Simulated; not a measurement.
A series of calculations on YC₂

### One mode

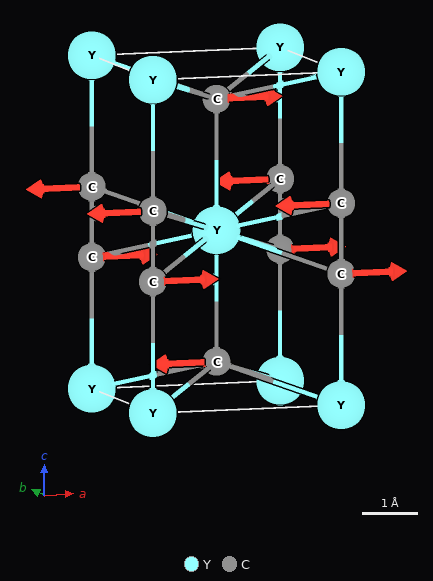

One vibrational mode of crystalline YC2 at the zone centre. Displacements are drawn as red arrows; their common scale and sign are arbitrary. A ball-and-stick model of the conventional cell (2 times the calculation's cell), seen slightly off an axis. Lengths and directions refer to the drawn axes.

The calculation used DFT PBEsol, scalar-relativistic, plane waves, PAW.

Input file:
```yaml
crystal:
  lattice:
    - [-1.812169888, 1.812169888, 3.0764019525]
    - [1.812169888, -1.812169888, 3.0764019525]
    - [1.812169888, 1.812169888, -3.0764019525]
  atoms:
    - { symbol: "Y", position: [0.0, 0.0, 0.0] }
    - { symbol: C, position: [0.3943751678, 0.3943751678, 0.0] }
    - { symbol: C, position: [0.6056248322, 0.6056248322, 0.0] }
basis:
  ecutwfc: 420
kpoints:
  mp_grid: { grid: [16, 16, 16] }
hamiltonian:
  xc: pbesol
scf:
  occupations: { method: fermi_dirac, width: 0.15 }
output:
  eigenvalues: true
phonons:
  method: dfpt
  eigenvectors: true
```

Command:
```bash
dft run input.yaml --threads 1 --pin off --max-ram 3072MiB --backend cpu --events-out ev --progress --plain --runs-dir out
```

The frequencies depend somewhat on the k-mesh and the smearing.

### Give the symmetry, activity and frequency of this mode.

This is the E_g mode (doubly degenerate; one member of the set is drawn) at 450 cm⁻¹, optical level 3 of 4, counted from below, Raman-active by symmetry. The Y atoms stay at rest; all motion is along a; atoms of one kind move against one another, with no net shift of their sublattice.

### Softest mode

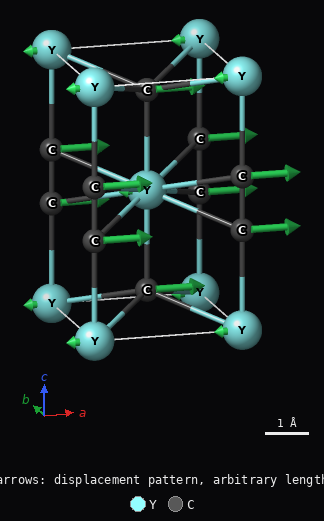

The lowest optical mode of a crystal of YC₂ at 0.98 times its rest volume, space group I4/mmm (No. 139), at the zone centre. The green arrows are the displacements of the atoms (eigenvector over the root of the mass), of arbitrary overall length and sign. The picture is a ball-and-stick view of the conventional cell (2 times the calculation's cell), seen slightly off an axis. Lengths and directions refer to the drawn axes.

All numbers below come from DFT PBEsol, scalar-relativistic, plane waves, PAW.

Input file:
```yaml
crystal:
  lattice:
    - [-1.7976310917, 1.7976310917, 3.0638382331]
    - [1.7976310917, -1.7976310917, 3.0638382331]
    - [1.7976310917, 1.7976310917, -3.0638382331]
  atoms:
    - { symbol: "Y", position: [0.0, 0.0, 0.0] }
    - { symbol: C, position: [0.3940188883, 0.3940188883, 0.0] }
    - { symbol: C, position: [0.6059811117, 0.6059811117, 0.0] }
basis:
  ecutwfc: 420
kpoints:
  mp_grid: { grid: [16, 16, 16] }
hamiltonian:
  xc: pbesol
scf:
  occupations: { method: fermi_dirac, width: 0.15 }
output:
  eigenvalues: true
phonons:
  method: dfpt
  eigenvectors: true
```

Launched with:
```bash
dft run input.yaml --threads 1 --pin off --max-ram 3072MiB --backend cpu --events-out ev --progress --plain --runs-dir out
```

The frequencies depend somewhat on the k-mesh and the smearing.

**Is the structure stable against all modes at this point?**

Yes: this softest mode has a real frequency, and so have all others here. That speaks for this wave vector alone: the rest of the zone wasn't checked in this run. This is the E_u mode (doubly degenerate; one member of the set is drawn) at 352 cm⁻¹, the lowest optical level, infrared-active by symmetry. The C sublattice moves against the Y sublattice, along a; the kinetic energy is shared as C 79 %, Y 21 %. The crystal is a metal, so free carriers screen the infrared response.

### Softest mode

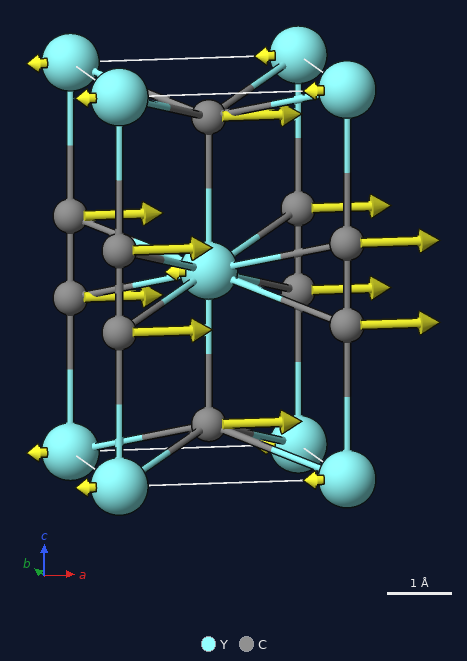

The lowest optical mode of solid YC2 at 1.02 times its rest volume, space group I4/mmm (No. 139), at the zone centre. Displacements are drawn as yellow arrows; their common scale and sign are arbitrary. The picture is a ball-and-stick view of the conventional cell (2 times the calculation's cell), seen slightly off an axis. Lengths and directions refer to the drawn axes.

These are results of DFT PBEsol, scalar-relativistic, plane waves, PAW, not measurements. Settings: plane-wave cutoff 420 eV; k-point mesh 16 × 16 × 16; occupations fermi dirac; smearing width 0.15 eV; no spin polarisation.

The frequencies depend somewhat on the k-mesh and the smearing.

Is this crystal at a minimum with respect to the drawn distortion?

Answer. Yes: this softest mode has a real frequency, and so have all others here. That speaks for this wave vector alone: the rest of the zone wasn't checked in this run. This is the E_u mode (doubly degenerate; one member of the set is drawn) at 325 cm⁻¹, the lowest optical level, infrared-active by symmetry. The C sublattice moves against the Y sublattice, along a; the kinetic energy is shared as C 79 %, Y 21 %. The crystal is a metal, so free carriers screen the infrared response.

Timing: 3 timed runs behind this (PBEsol phonon) needed 2.5 to 2.9 min of wall time each, on one thread of Arm Neoverse V1 or Arm Neoverse V2. The hosts were shared, so the times are rough. The program was a development build.
